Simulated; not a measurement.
Take the following structure.

```
CELL_PARAMETERS angstrom
4.10752 0.00000 0.00000
-2.05376 3.55722 0.00000
0.00000 0.00000 6.82765
ATOMIC_POSITIONS crystal
Zn 0.33333 0.66667 0.98950
Cd 0.00000 0.00000 0.51697
Se 0.33333 0.66667 0.35357
S 0.00000 0.00000 0.89196
```

> What would you see if this were drawn?

Formula: ZnCdSeS. Space group P3m1 (No. 156), lattice primitive hexagonal. Cell content 1 Zn, 1 Cd, 1 Se, 1 S; Z = 1. Each Zn is bonded to three S and one Se in a tetrahedral arrangement (2.46 Å to S, 2.49 Å to Se). About every Cd there are three Se and one S in a distorted tetrahedral arrangement (2.62 Å to Se, 2.56 Å to S). Each Se has three Cd and one Zn in a distorted tetrahedral arrangement (2.62 Å to Cd, 2.49 Å to Zn). S is linked to three Zn and one Cd in a tetrahedral arrangement (2.46 Å to Zn, 2.56 Å to Cd). The bonds build a three-dimensional framework.

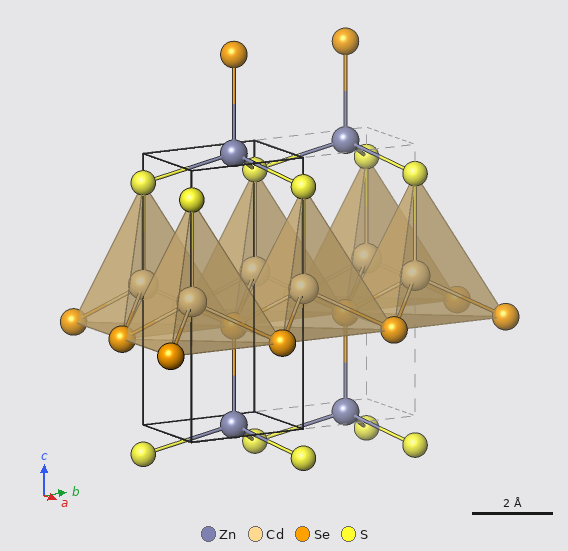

An orthographic polyhedral view of the structure, slightly off an axis. A block of 1×2×1 cells is shown, with one conventional unit cell in solid outline. Some neighbours outside the box are added.

Provenance: a structure listed in the Materials Project. Earlier steps of the study may have refined or changed the cell and positions. A calculation with the program used it as input.

A run of the PBE single point behind this (4 atoms in its input) took 12 s of wall time on one thread of Arm Neoverse N1, with a peak memory of 0.44 GiB. Launch command: `dft run input.yaml --threads 1 --pin off --max-ram 2560MiB --backend cpu --events-out ev --progress --plain --runs-dir out`. The host was shared, so the time is rough. The program was a development build.
